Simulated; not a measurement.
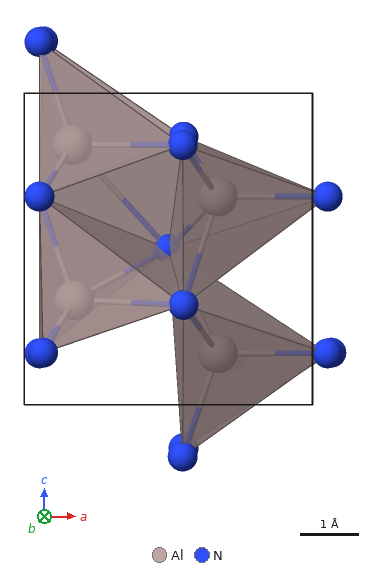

Starting structure of a defect cell of composition Al₈N₉ (cell charge −1) (coarse preliminary run). The picture is a polyhedral view of the cell of the calculation (origin shifted), seen along the b axis.

Case: N interstitial, charge -1, atoms relaxed at the host's cell.

All numbers below come from DFT PBE, scalar-relativistic, plane waves, PAW.

The input:
```yaml
crystal:
  lattice:
    - [0.0, 0.0, 5.0180433219]
    - [-3.1302084199, -5.4216800216, 0.0]
    - [6.2604168399, 0.0, 0.0]
  atoms:
    - { symbol: Al, position: [0.4899152889, 0.3356985865, 0.1678492932] }
    - { symbol: Al, position: [0.5224286336, 0.3333333333, 0.6666666667] }
    - { symbol: Al, position: [0.4899152889, 0.8321507068, 0.1678492932] }
    - { symbol: Al, position: [0.4899152889, 0.8321507068, 0.6643014135] }
    - { symbol: Al, position: [0.9919577398, 0.1649633187, 0.8350366813] }
    - { symbol: Al, position: [0.9919577398, 0.1649633187, 0.3299266374] }
    - { symbol: Al, position: [0.9919577398, 0.6700733626, 0.8350366813] }
    - { symbol: Al, position: [0.9855070982, 0.6666666667, 0.3333333333] }
    - { symbol: "N", position: [0.8709771788, 0.3355499397, 0.1677749698] }
    - { symbol: "N", position: [0.8834218181, 0.3333333333, 0.6666666667] }
    - { symbol: "N", position: [0.8709771788, 0.8322250302, 0.1677749698] }
    - { symbol: "N", position: [0.8709771788, 0.8322250302, 0.6644500603] }
    - { symbol: "N", position: [0.3707134144, 0.1800143113, 0.8199856887] }
    - { symbol: "N", position: [0.3707134144, 0.1800143113, 0.3600286226] }
    - { symbol: "N", position: [0.3707134144, 0.6399713774, 0.8199856887] }
    - { symbol: "N", position: [0.3678973355, 0.6666666667, 0.3333333333] }
    - { symbol: "N", position: [0.3183875822, 0.0, 0.0] }
  host:
    lattice:
      - [3.1302084199, 0.0, 0.0]
      - [-1.56510421, 2.7108400108, 0.0]
      - [0.0, 0.0, 5.0180433219]
    atoms:
      - { symbol: Al, position: [0.6666666667, 0.3333333333, 0.4992342259] }
      - { symbol: Al, position: [0.3333333333, 0.6666666667, 0.9992342259] }
      - { symbol: "N", position: [0.6666666667, 0.3333333333, 0.8807657741] }
      - { symbol: "N", position: [0.3333333333, 0.6666666667, 0.3807657741] }
total_charge: -1
basis:
  ecutwfc: 420
  xc_grid: 2
kpoints:
  mp_grid: { grid: [1, 1, 1], shift: [0.0, 0.0, 0.0] }
hamiltonian:
  xc: pbe
scf:
  occupations: { method: gaussian, width: 0.01 }
output:
  forces: true
  stress: false
  eigenvalues: true
  charged_corrections:
    defect_position: [0.20833333, 0.0, 0.0]
    epsilon: [[8.2944, 0.0, 0.0], [0.0, 8.2944, 0.0], [0.0, 0.0, 9.8365]]
relax:
  adjacent_minimum: "off"
  f_tol: 0.025
  max_steps: 45
```

Launched with:
```bash
dft run input.yaml --threads 4 --pin off --max-ram 10240MiB --backend cpu --events-out ev --progress --plain --runs-dir out
```

Q: Predict the outcome.

A: The atom that moves furthest is N17 (0.23 Å along −a). By element the largest moves are N 0.23 Å, Al 0.09 Å. The cell doesn't change. Among the contacts that change: Al5–N17 2.425 → 2.213 Å, Al1–N16 1.896 → 1.951 Å, Al2–N13 1.829 → 1.785 Å, Al1–N13 1.982 → 1.948 Å. Bond angles that change, for instance: N13–Al4–N15 117.1° → 125.9°, N12–Al4–N17 115.3° → 122.1°, Al1–N17–Al3 103.1° → 96.9°. Over 6 geometry steps the energy falls by 0.611 eV per cell of the calculation. Largest force component: 2 eV/Å at the start, 0.0022 eV/Å at the end. The run took 3.1 s on 4 threads of Arm Neoverse V2, on a shared host, peak memory 0.2 GiB.

Step by step:

| step | E − E(0), meV/atom | largest force component, eV/Å |
| --- | --- | --- |
| 0 | 0.00 | 1.9968 |
| 1 | -24.50 | 0.8240 |
| 2 | -34.14 | 0.3756 |
| 3 | -34.52 | 0.3648 |
| 4 | -35.92 | 0.0923 |
| 5 | -35.95 | 0.0345 |
| 6 | -35.96 | 0.0022 |

The end point in the same view:

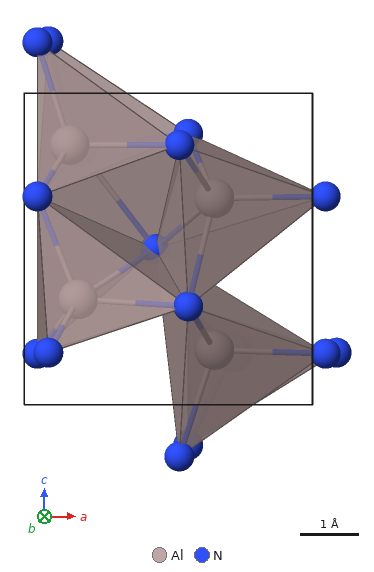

Limits of the set-up: the k-point mesh may be coarse for a cell with partly filled bands; the periodic images lie only 5.0 Å apart, so the values are limited by the cell's size; the cell is charged, on a uniform background, and energies carry no finite-size correction.
